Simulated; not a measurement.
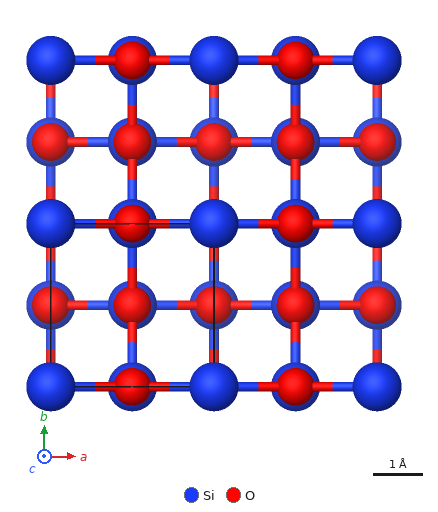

Crystalline SiO₂ (a generated structure, set up in I4_1/amd) (coarse preliminary run), before the relaxation. Style: ball-and-stick. Shown: the conventional cell (2 times the calculation's cell), repeated 2 × 2 × 1 with one cell outlined, along the c axis. Lengths and directions refer to the drawn axes.

Case: Ti → Si on all its sites, cell and atoms relaxed.

The calculation used an electronic-structure code, DFT r2SCAN, scalar-relativistic, plane waves, PAW.

Input
```yaml
crystal:
  lattice:
    - [-1.6926609133, 1.6926609133, 4.3078076007]
    - [1.6926609133, -1.6926609133, 4.3078076007]
    - [1.6926609133, 1.6926609133, -4.3078076007]
  atoms:
    - { symbol: Si, position: [0.0, 0.0, 0.0] }
    - { symbol: Si, position: [0.75, 0.25, 0.5] }
    - { symbol: O, position: [0.9561225804, 0.4561225804, 0.5] }
    - { symbol: O, position: [0.2061225804, 0.2061225804, 0.0] }
    - { symbol: O, position: [0.5438774196, 0.0438774196, 0.5] }
    - { symbol: O, position: [0.7938774196, 0.7938774196, 0.0] }
basis:
  ecutwfc: 500
kpoints:
  mp_grid: { grid: [8, 8, 8] }
hamiltonian:
  xc: r2scan
scf:
  occupations: { method: gaussian, width: 0.1 }
output:
  forces: true
  stress: true
  eigenvalues: true
relax:
  adjacent_minimum: "off"
  f_tol: 0.05
  max_steps: 60
  cell: { stress_tol: 0.5 }
```

Command:
```bash
dft run input.yaml --threads 1 --pin off --max-ram 2560MiB --backend cpu --events-out ev --progress --plain --runs-dir out
```

**What does the optimiser find from here?**

The largest moves relative to the cell, 0.026 Å, are those of O3, O4, O5 and O6. O5 goes along −c. Si stays in place. Cell: a = b 3.385 → 3.490 Å (+3.1 %), c 8.616 → 8.399 Å (−2.5 %). Volume +3.6 %. Among the contacts that change: Si1–O3 1.734 → 1.778 Å, Si1–O4 1.776 → 1.757 Å. Bond angles that change, for instance: O4–Si2–O4 154.8° → 157.8°, Si1–O5–Si1 154.8° → 157.8°. The space group stays I4_1/amd (No. 141). After 4 accepted moves (5 points after the start) the energy has fallen by 28.0 meV per atom. Largest force component: 0.29 eV/Å at the start, 0.019 eV/Å at the end. The pressure goes from 13.77 to 0.13 GPa. At 1 point the geometry stayed and the basis and grid were re-selected for the new cell (energy shift of 0.2 meV per atom at most each time). Cost: 46 s on 1 thread of AMD EPYC 7R43 64-Core Processor (Zen 3), on a shared host, peak memory 0.53 GiB.

History of the run:

```tsv
step	E − E(0), meV/atom	largest force component, eV/Å	pressure, GPa	volume, Å³/atom	note
0	0.00	0.2895	13.77	8.228	
1	-15.04	0.0889	7.42	8.362	
2	-26.91	0.0905	-0.23	8.538	
3	-27.79	0.0600	0.19	8.536	
4	-27.83	0.0197	0.16	8.523	
5	-27.98	0.0192	0.13	8.523	same geometry, new basis
```

The end point in the same view:

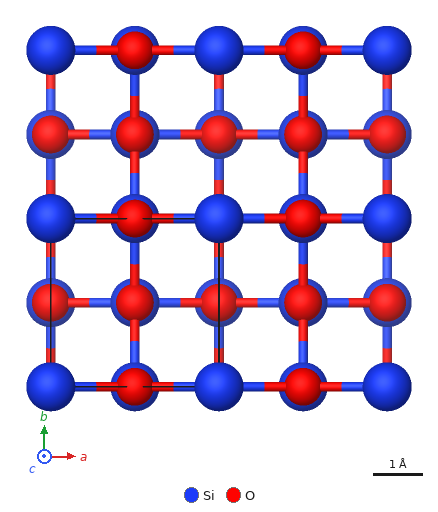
